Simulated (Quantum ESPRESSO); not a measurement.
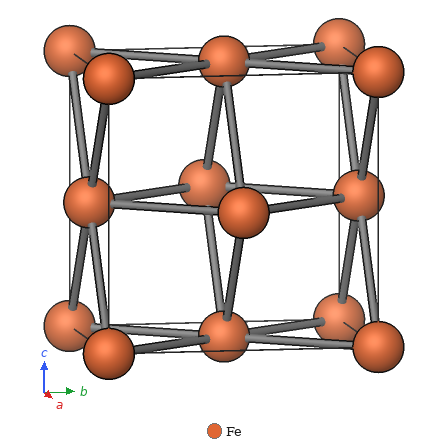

System: Fe, space group Fmmm (No. 69). The picture shows the conventional cell.

The given structure:
```cif
data_structure
_symmetry_space_group_name_H-M 'P 1'
_symmetry_Int_Tables_number 1
_cell_length_a 2.7626
_cell_length_b 2.4712
_cell_length_c 2.4527
_cell_angle_alpha 68.257
_cell_angle_beta 56.190
_cell_angle_gamma 55.553
_cell_volume 11.44
loop_
_atom_site_label
_atom_site_type_symbol
_atom_site_fract_x
_atom_site_fract_y
_atom_site_fract_z
_atom_site_occupancy
Fe1 Fe 0.00000 0.00000 0.00000 1
```

Method: plane-wave DFT, collinear spins; energies at scaled volumes of the given cell, shape and fractions fixed, counted from the fit's minimum, third-order Birch-Murnaghan fit (Quantum ESPRESSO 7.5). Level: PBE, collinear spin.

k mesh 13×13×13; occupations Fermi–Dirac; smearing width 0.05 eV; potentials SSSP 1.3 efficiency PBE; wave cutoff 870.8 eV; density cutoff 10640 eV.

The printed pressures vanish at a volume slightly off the minimum of the energy fit, as a finite basis (Pulay stress) and smearing make them.

What does the calculation give for the energy and pressure against volume? The volume takes the values 10.75, 10.98, 11.21, 11.44, 11.66, 11.89, 12.12 Å³/atom.

A third-order Birch–Murnaghan fit gives V0 = 11.44 Å³/atom, B0 = 178 GPa. The energy is 26.96 meV/atom at volume 10.75 Å³/atom and 19.58 meV/atom at 12.12 Å³/atom; the lowest computed point is at volume 11.44 Å³/atom (0.01 meV/atom). The pressure falls from 10.56 GPa at volume 10.75 Å³/atom to −11.18 GPa at 12.12 Å³/atom, and changes sign near 11.26 Å³/atom.

| volume (Å³/atom) | energy (meV/atom) | pressure (GPa) |
| --- | --- | --- |
| 10.75 | 26.96 | 10.56 |
| 10.98 | 11.29 | 5.44 |
| 11.21 | 2.66 | 0.94 |
| 11.44 | 0.01 | −2.85 |
| 11.66 | 2.46 | −6.01 |
| 11.89 | 9.10 | −8.71 |
| 12.12 | 19.58 | −11.18 |

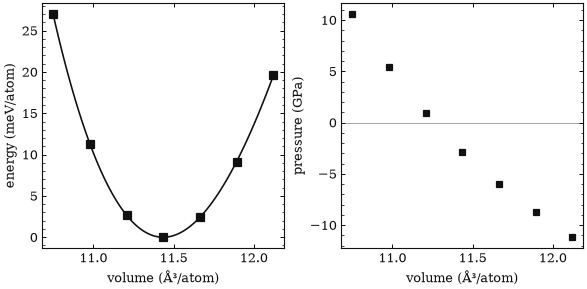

Limits of the calculation: the fit and the printed pressures may not fully agree, or the minimum may lie near the end of the range; the atomic fractions, and in a volume scan the shape, are frozen while scaling, which makes layered, chain and framework solids too stiff.

Time and hardware: the PBE equation of state behind this needed 9.9 min on 2 MPI ranks of Arm Neoverse V1. The command was `OMP_NUM_THREADS=1 mpirun -n 2 pw.x -nk 2 -in pw.in > pw.out`. The host was shared with other jobs, which can slow a run.
